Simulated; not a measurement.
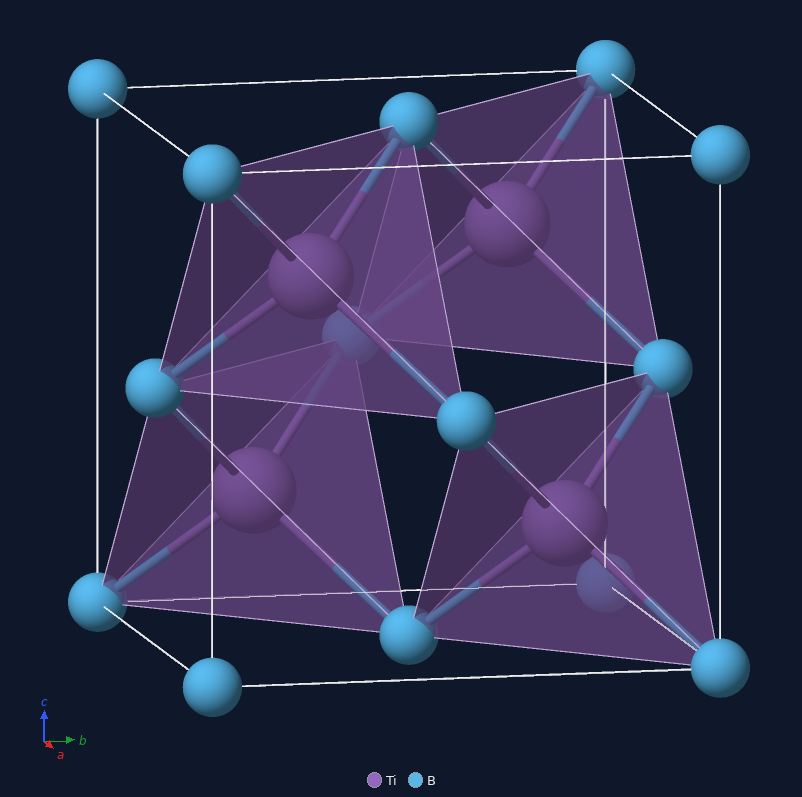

The image is a polyhedral drawing of a crystal, viewed slightly off an axis. The conventional unit cell is outlined; an atom on or near a face, edge or corner is repeated at each equivalent position.

TiB, zinc blende (sphalerite type), space group F-43m (No. 216), a = 4.960 Å, b = 4.960 Å, c = 4.960 Å, α = 90.00°, β = 90.00°, γ = 90.00°. Its origin is a structure as deposited in the Crystallography Open Database. Earlier steps of the study may have refined or changed the cell and positions. The program was used for an electronic-structure calculation on it.

This one geometry was computed with an electronic-structure code (DFT, plane waves, PAW) at three levels of theory: PBE, PBEsol and r2SCAN.

Which level gives the highest pressure at this volume, and what does that say about its equilibrium volume?

Answer. Highest: PBE (0.0 GPa) and r2SCAN (-0.4 GPa), which points to the largest equilibrium volume. Lowest, with the smallest volume: PBEsol (-3.3 GPa). Levels within 0.5 GPa of each other can't be told apart.

How does the band gap change with the level of theory?

Answer. All levels give a metal.

Collect the results in a table.

Answer.
| level | cutoff (eV) | k-mesh of the run's cell | gap (eV) | pressure (GPa) |
| --- | --- | --- | --- | --- |
| PBE | 420 | 14×14×14 | metal | 0.0 |
| PBEsol | 420 | 14×14×14 | metal | -3.3 |
| r2SCAN | 500 | 14×14×14 | metal | -0.4 |

Gaps are taken on the k-mesh or band path of each run.

Wall-clock times with 2 atoms in the input: PBE single point, 34 s; PBEsol single point, 35 s; r2SCAN single point, 52 s. They ran on one thread (processor not recorded). Launch command: `dft run input.yaml --threads 1 --pin off --max-ram 2560MiB --backend cpu --events-out ev --progress --plain --runs-dir out`. This isn't a like-for-like benchmark. The program was a development build.
